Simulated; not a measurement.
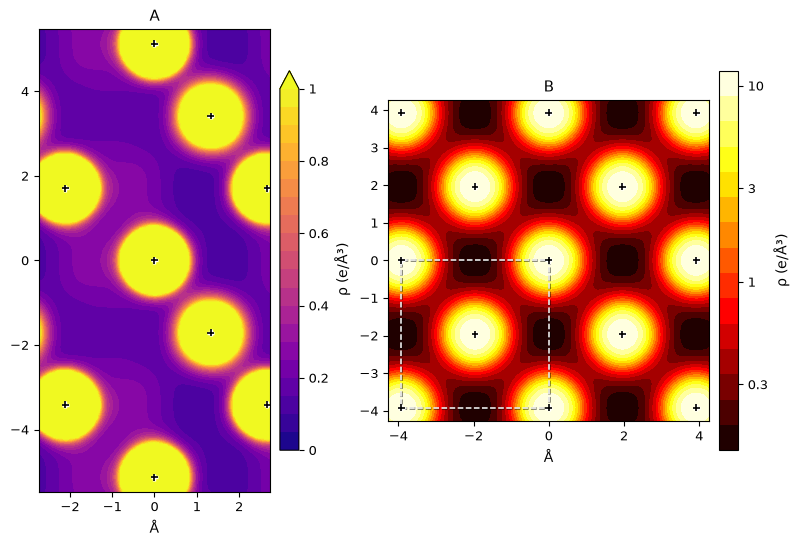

The valence electron density of 2 systems, each on a plane through atoms (crosses mark nuclei in the plane).

Theory: Kohn-Sham DFT of a periodic cell, PBE, built-in PAW.

System 1: Pt, the (001) plane of the conventional cell. Space group Fm-3m; computed pressure about 10 GPa in this cell.

```
Pt
1.0
     3.92180    0.00000    0.00000
     0.00000    3.92180    0.00000
     0.00000    0.00000    3.92180
Pt
4
Direct
  0.00000 0.00000 0.00000
  0.50000 0.50000 0.00000
  0.50000 0.00000 0.50000
  0.00000 0.50000 0.50000
```

System 2: Ti$_{2}$O, the (110) plane of the conventional cell. Space group P-3m1; not relaxed (largest force 1.1 eV/Å); computed pressure about 4 GPa in this cell.

> Which map belongs to which system?

Panel A is system 2, Ti$_{2}$O: the plane holds Ti and O. Ti–O (2.17 Å): ρ at the midpoint is about 0.4 e/Å³. Panel B is system 1, Pt: the plane holds Pt. Pt–Pt (2.77 Å): ρ at the midpoint is about 0.37 e/Å³.

Wall times: PBE band structure, 1.7 s on 2 threads of Intel Xeon Platinum 8175M (Skylake/Cascade Lake); PBE single point (3 atoms), 2.5 s on one thread of Intel Xeon at 2.3 GHz. Each time covers all that its run computed. The hosts were shared with other jobs. The program was a development build.
